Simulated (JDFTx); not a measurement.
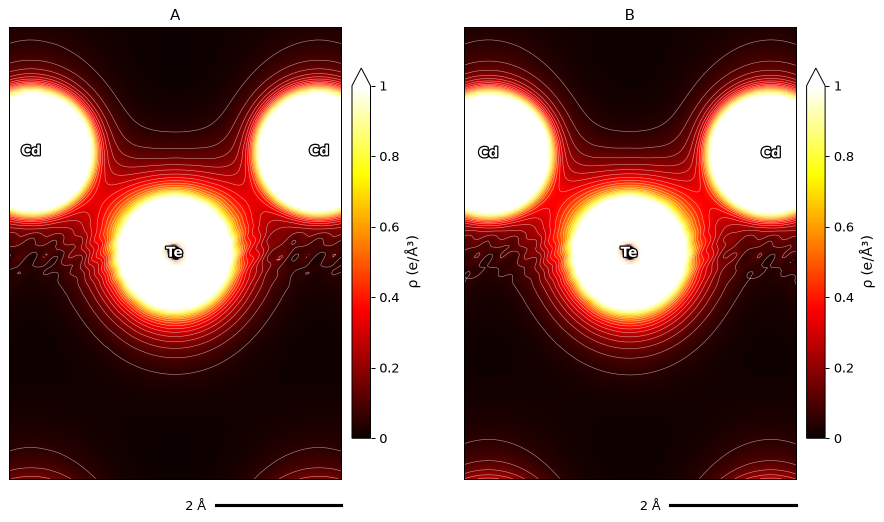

CdTe. The valence pseudo-density of two cells that differ in size, on the (11̄0) plane of each (indices in the axes of the calculation cell), at one length scale and on one colour scale; one has 32.3 and the other 34.2 Å³ an atom.

Space group F-43m.

Theory: JDFTx 1.7.0 (patched build), Kohn-Sham DFT of a periodic cell, r2SCAN, SG15-PBE-1.2.

Core electrons are replaced by pseudopotentials, and the valence fields are smoothed inside the atomic spheres.

The larger cell:

```
CELL_PARAMETERS angstrom
0.00000 3.24718 3.24718
3.24718 0.00000 3.24718
3.24718 3.24718 0.00000
ATOMIC_POSITIONS crystal
Te 0.75000 0.75000 0.75000
Cd 0.00000 0.00000 0.00000
```

The smaller cell: a = 4.502 Å, b = 4.502 Å, c = 4.502 Å, α = 60.00°, β = 60.00°, γ = 60.00°.

**Which is the denser cell? Describe the effect of the change.**

Panel B is the smaller cell, by 6 % in volume. From the larger cell to the smaller, the shortest Cd–Te contact goes from 2.81 to 2.76 Å, and the density at its midpoint from 0.35 to 0.38 e/Å³; the pressure goes from 0.9 to 4.0 GPa; the Kohn–Sham gap goes from 1.0 eV to 1.2 eV.

Of two timed runs behind this (r2SCAN equation of state; inputs of 2 atoms), the shorter took 4.8 min of wall time and the longer 9.1 min, on one thread of Intel Xeon 6975P-C (Granite Rapids). Launch command: `jdftx -c 1 -i CdTe.in -o CdTe.out`. The hosts were shared, so the times are rough.
